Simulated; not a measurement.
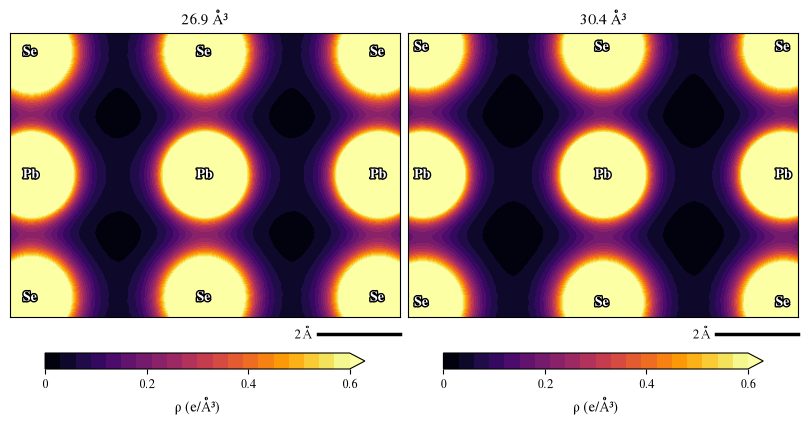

PbSe. The valence electron density of cells scaled evenly to different volumes (given per atom above each panel), on the (011̄) plane of each (indices in the axes of the cell below), at one length scale and on one colour scale.

The calculation used Kohn-Sham DFT of a periodic cell, B3LYP5, built-in PAW.

The largest cell:

```cif
data_structure
_symmetry_space_group_name_H-M 'P 1'
_symmetry_Int_Tables_number 1
_cell_length_a 4.4133
_cell_length_b 4.4133
_cell_length_c 4.4133
_cell_angle_alpha 60.000
_cell_angle_beta 60.000
_cell_angle_gamma 60.000
_cell_volume 60.78
loop_
_atom_site_label
_atom_site_type_symbol
_atom_site_fract_x
_atom_site_fract_y
_atom_site_fract_z
_atom_site_occupancy
Pb1 Pb 0.00000 0.00000 0.00000 1
Se1 Se 0.50000 0.50000 0.50000 1
```

| volume (Å³/atom) | Pb–Se contact in the plane (Å) | ρ at its midpoint (e/Å³) | pressure (GPa) | gap on the mesh (eV) | 
| --- | --- | --- | --- | --- |
| 26.95 | 2.998 | 0.233 | 9.1 | 0.99 | 
| 27.52 | 3.019 | ? | ? | ? | 
| 30.39 | 3.121 | 0.190 | 1.3 | 1.40 | 

Question: Estimate the missing row, and compare with the calculation.

Answer: Over the known rows ln ρ falls by 1.66 per Å of Pb–Se distance (the line through the two), which gives 0.225 e/Å³ at 3.019 Å; the calculation gives 0.225 e/Å³. For the pressure, a straight line in volume between the neighbouring rows gives 7.8 GPa; the calculation gives 7.4, lower because pressure rises ever faster on compression. For the gap on the mesh, a straight line in volume between the neighbouring rows gives 1.06 eV; the calculation gives 1.07.

Time and hardware: 3 timed runs behind this (B3LYP5 single point; inputs of 2 atoms) needed 12 to 13 s of wall time each, on 2 threads of Arm Neoverse V1. Launch command: `dft run input.yaml --threads 2 --pin off --max-ram 5632MiB --backend cpu --events-out ev --progress --plain --runs-dir out`. The hosts were shared with other jobs. The program was a development build.
